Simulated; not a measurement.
# Ru: a changed input and its effect

System: Ru (P2₁/m, 2 atoms in the cell).
Method of run 1: DFT LDA, scalar-relativistic, plane waves, PAW, PAW set soft_1, no spin polarisation.

The structure derives from an entry of the Crystallography Open Database. Text and figures count atoms from 1; the logs count them from 0 in places.

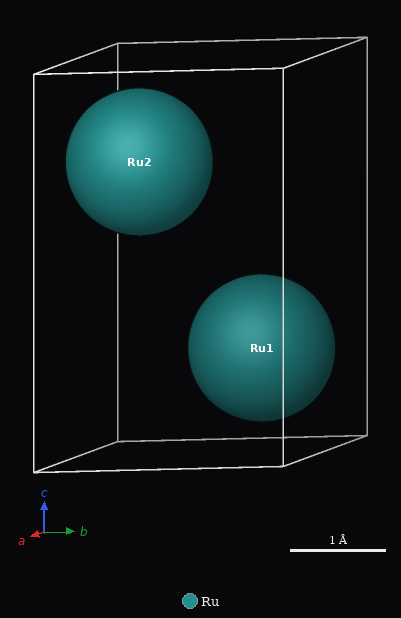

Fig. 1: The input geometry (spheres-only view of the cell of the calculation, seen slightly off an axis; atoms are numbered from 1 in the order of the input).

### The input, run 1
```yaml
crystal:
  lattice:
    - [2.6740588025, 0.0, 0.0]
    - [-1.3370294013, 2.3158028542, 0.0]
    - [0.0, 0.0, 4.2267610266]
  atoms:
    - { symbol: Ru, position: [0.325952141, 0.6868324592, 0.25] }
    - { symbol: Ru, position: [0.674047859, 0.3131675408, 0.75] }
basis:
  ecutwfc: 420
kpoints:
  mp_grid: { grid: [21, 21, 10] }
hamiltonian:
  xc: lda
  pseudopotentials: { kind: paw, paw: { folder: soft_1 } }
scf:
  occupations: { method: gaussian, width: 0.15 }
output:
  forces: true
  stress: true
  eigenvalues: true
```

Command:
```bash
dft run input.yaml --threads 1 --pin off --max-ram 2048MiB --backend cpu --events-out ev --progress --plain --runs-dir out
```

Hardware: 1 thread of Arm Neoverse N1, 98 GiB of memory available, shared host.

### Output, shortened to warnings, some set-up lines, iterations and results (run 1)
```
Warning: [file] the record states the generating functional pbe (its physics header spells it `PBE`), which answers neither for hamiltonian.xc's functional nor for the lda family's — results may be inconsistent (PPs are generated against a specific XC)
Basis set: ecut = 420 eV, 537 PW (Γ)
Symmetry: 4 space group operations
k-points: 1326 of 4410
Initial density: superposition of atomic densities (chi_scale 0.1, normalization cell)
[...]
SCF iter   1: F=—  HF=-11518.067845 eV  |F-HF|=—  |Δ(HF+E_count)|=         —  Δρ=1.31e-1  dr2=4.16e0  ethr=3.10e-3  ⟨swp⟩=4.9  Hψ=102881  notcnv=0
SCF iter   2: F=—  HF=-11517.002934 eV  |F-HF|=—  |Δ(HF+E_count)|=    1.06e0  Δρ=6.93e-2  dr2=1.15e0  ethr=3.10e-3  ⟨swp⟩=2.2  Hψ=52657  notcnv=0  defer=190
SCF iter   3: F=—  HF=-11516.600498 eV  |F-HF|=—  |Δ(HF+E_count)|=   4.02e-1  Δρ=3.57e-3  dr2=1.46e-3  ethr=3.10e-3  ⟨swp⟩=2.0  Hψ=41821  notcnv=0  defer=190
SCF iter   4: F=—  HF=-11516.601885 eV  |F-HF|=—  |Δ(HF+E_count)|=   1.39e-3  Δρ=4.75e-4  dr2=3.07e-5  ethr=4.56e-6  ⟨swp⟩=2.1  Hψ=56543  notcnv=0  defer=161
SCF iter   5: F=—  HF=-11516.601898 eV  |F-HF|=—  |Δ(HF+E_count)|=   1.39e-5  Δρ=1.86e-4  dr2=6.12e-6  ethr=9.60e-8  ⟨swp⟩=2.2  Hψ=43647  notcnv=0  defer=161
SCF iter   6: F=-11516.601896 eV  HF=-11516.601896 eV  |F-HF|=5.87e-8  |Δ(HF+E_count)|=   2.43e-6  Δρ=2.61e-5  dr2=8.18e-8  ethr=3.13e-10  ⟨swp⟩=4.5  Hψ=133019  notcnv=0
SCF 1 converged in 6 iterations: F = -11516.601896 eV  dr2 = 8.18e-8
SCF converged after 6 iterations
Free energy (F): -11516.601896 eV
Harris-Foulkes:  -11516.601896 eV  (|F-HF|=5.87e-8)
Internal energy: -11516.582944 eV  (E = F + TS)
E sigma→0 (E₀):  -11516.592420 eV
Entropy (-TS):   -0.018952 eV (-9.476 meV/atom)
Fermi energy:    24.096191 eV
--- Per-component energies (eV) ---
  E_band       = -90.080799
  E_kinetic    = 924.034027
  E_local      = -2474.978482  (includes V_loc(G=0)·N_el)
  E_nonlocal   = 836.195392
  E_hartree    = 817.088633
  E_xc         = -339.809138
  E_vxc        = -431.297041  (∫ρ·V_xc dr)
  E_paw        = -6763.884949  (= ΣΔE_a)
  E_vpaw       = -578.204330  (= ΣTr[D̂ρ^β])
  E_aug_tail   = 0.001083  (compensation charges beyond the density's cutoff)
  E_ewald      = -4516.372880
  E_core_change = 1.143369  (= ΣΔE_core)
  E_smearing   = -0.018952  (= −TS)
  E_closure    = 0.000000  (closes the sum)
  Σ components = -11516.601896   (vs F -11516.601896, Δ=0.00e0)
--- Forces (eV/Å), atoms counted from 1 ---
  atom   1  Ru     0.75327695    -0.71948160     0.00000000
  atom   2  Ru    -0.75327695     0.71948160     0.00000000
  max |Σ_I F_I| component: 1.11e-16 eV/Å
--- Stress (GPa, compression-positive) ---
       -1.265984       1.866627       0.000000
        1.866627       2.320895       0.000000
        0.000000       0.000000       1.958401
  P = ⅓ Tr σ = 1.0044 GPa (10.044 kbar)
```

The input of run 2 differs as follows (lines with − go, lines with + come):
```diff
-  ecutwfc: 420
+  ecutwfc: "350 eV"
+  dispersion: d4
```

Predict how the results change.

The total energies belong to different models, so their difference says nothing on which is more stable or more accurate. The pressure goes from 1.00 to −5.05 GPa. The number of SCF iterations is the same. The plane waves at Γ go from 537 to 391.

### Output, shortened to warnings, some set-up lines, iterations and results (run 2)
```
Warning: basis.ecutwfc = 350 eV is below the records' recommended 420 eV, and the density's cutoff is lower with it unless basis.ecutrho_ratio is high enough to keep the records' density cutoff: compare with a run at a higher cutoff
Warning: [file] the record states the generating functional pbe (its physics header spells it `PBE`), which answers neither for hamiltonian.xc's functional nor for the lda family's — results may be inconsistent (PPs are generated against a specific XC)
Warning: the engine holds no damping parameters fitted to this dispersion correction and functional, so the run takes those fitted to pbe (hamiltonian.dispersion, under Limitations)
Basis set: ecut = 350 eV, 391 PW (Γ)
Symmetry: 4 space group operations
k-points: 1326 of 4410
Initial density: superposition of atomic densities (chi_scale 0.1, normalization cell)
[...]
SCF iter   1: F=—  HF=-11519.109140 eV  |F-HF|=—  |Δ(HF+E_count)|=         —  Δρ=1.31e-1  dr2=4.16e0  ethr=3.10e-3  ⟨swp⟩=4.9  Hψ=101695  notcnv=0
SCF iter   2: F=—  HF=-11518.041887 eV  |F-HF|=—  |Δ(HF+E_count)|=    1.07e0  Δρ=6.91e-2  dr2=1.15e0  ethr=3.10e-3  ⟨swp⟩=2.2  Hψ=52745  notcnv=0  defer=188
SCF iter   3: F=—  HF=-11517.639876 eV  |F-HF|=—  |Δ(HF+E_count)|=   4.02e-1  Δρ=3.60e-3  dr2=1.42e-3  ethr=3.10e-3  ⟨swp⟩=2.0  Hψ=41802  notcnv=0  defer=188
SCF iter   4: F=—  HF=-11517.641302 eV  |F-HF|=—  |Δ(HF+E_count)|=   1.43e-3  Δρ=4.34e-4  dr2=2.87e-5  ethr=4.45e-6  ⟨swp⟩=2.3  Hψ=56365  notcnv=0  defer=160
SCF iter   5: F=—  HF=-11517.641312 eV  |F-HF|=—  |Δ(HF+E_count)|=   9.73e-6  Δρ=1.71e-4  dr2=5.20e-6  ethr=8.98e-8  ⟨swp⟩=2.1  Hψ=43140  notcnv=0  defer=160
SCF iter   6: F=-11517.641310 eV  HF=-11517.641310 eV  |F-HF|=4.06e-8  |Δ(HF+E_count)|=   2.07e-6  Δρ=2.28e-5  dr2=6.00e-8  ethr=3.13e-10  ⟨swp⟩=4.3  Hψ=130177  notcnv=0
SCF 1 converged in 6 iterations: F = -11517.641310 eV  dr2 = 6.00e-8
SCF converged after 6 iterations
Free energy (F): -11517.641310 eV
Harris-Foulkes:  -11517.641310 eV  (|F-HF|=4.06e-8)
Internal energy: -11517.622342 eV  (E = F + TS)
E sigma→0 (E₀):  -11517.631826 eV
Entropy (-TS):   -0.018968 eV (-9.484 meV/atom)
Fermi energy:    24.096977 eV
--- Per-component energies (eV) ---
  E_band       = -90.177484
  E_kinetic    = 924.169405
  E_local      = -2474.896305  (includes V_loc(G=0)·N_el)
  E_nonlocal   = 836.088628
  E_hartree    = 817.000217
  E_xc         = -339.825094
  E_vxc        = -431.321839  (∫ρ·V_xc dr)
  E_paw        = -6763.844873  (= ΣΔE_a)
  E_vpaw       = -578.212762  (= ΣTr[D̂ρ^β])
  E_aug_tail   = 0.002696  (compensation charges beyond the density's cutoff)
  E_ewald      = -4516.372880
  E_disp       = -1.087503  (pairwise vdW)
  E_core_change = 1.143369  (= ΣΔE_core)
  E_smearing   = -0.018968  (= −TS)
  E_closure    = 0.000000  (closes the sum)
  Σ components = -11517.641310   (vs F -11517.641310, Δ=0.00e0)
--- Forces (eV/Å), atoms counted from 1 ---
  atom   1  Ru     0.75729935    -0.72513641     0.00000000
  atom   2  Ru    -0.75729935     0.72513641     0.00000000
  max |Σ_I F_I| component: 0.00e0 eV/Å
--- Stress (GPa, compression-positive) ---
       -7.447926       1.919816       0.000000
        1.919816      -3.764121       0.000000
        0.000000       0.000000      -3.932958
  P = ⅓ Tr σ = -5.0483 GPa (-50.483 kbar)
```

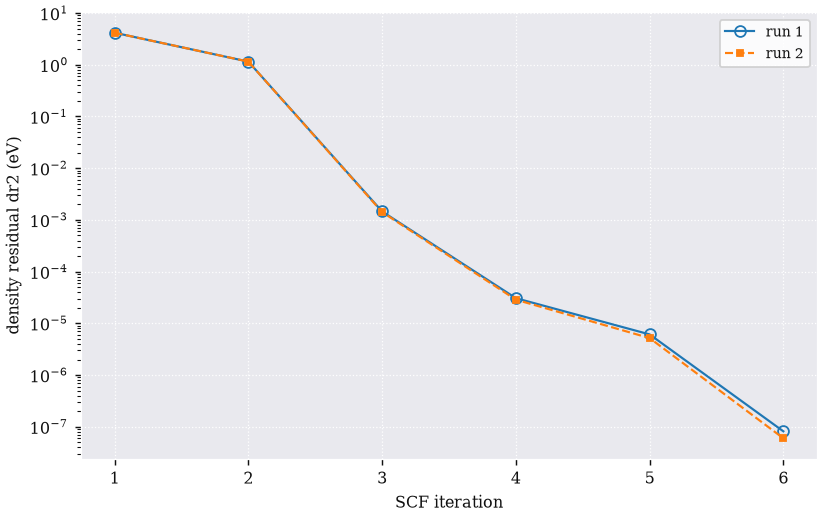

Fig. 2: Convergence of the two runs: density residual dr2 against the SCF iteration. Run 1 takes 6 iterations in all, and run 2 takes 6.

### The two runs side by side

| quantity | run 1 | run 2 |
| --- | --- | --- |
| outcome | converged | converged |
| free energy per atom (eV) | −5758.3009 | −5758.8207 |
| energy per atom, smearing taken to zero (eV) | −5758.2962 | −5758.8159 |
| gap on the mesh (eV) | 0.00 | 0.00 |
| pressure (GPa) | 1.00 | −5.05 |
| largest force (eV/Å) | 1.042 | 1.048 |
| SCF iterations | 6 | 6 |
| irreducible k-points | 1326 | 1326 |
| plane waves at Γ | 537 | 391 |
| wall time (shared host) | 56 s | 45 s |

For run 1: Warnings: the PAW datasets were made with another functional. For run 2: These settings are looser than, or depart from, a standard set-up, so the numbers are not reference values for this system. Warnings: the cutoff is below the recommended one; the PAW datasets were made with another functional; the dispersion correction has no parameters fitted for this combination and takes those fitted for PBE.
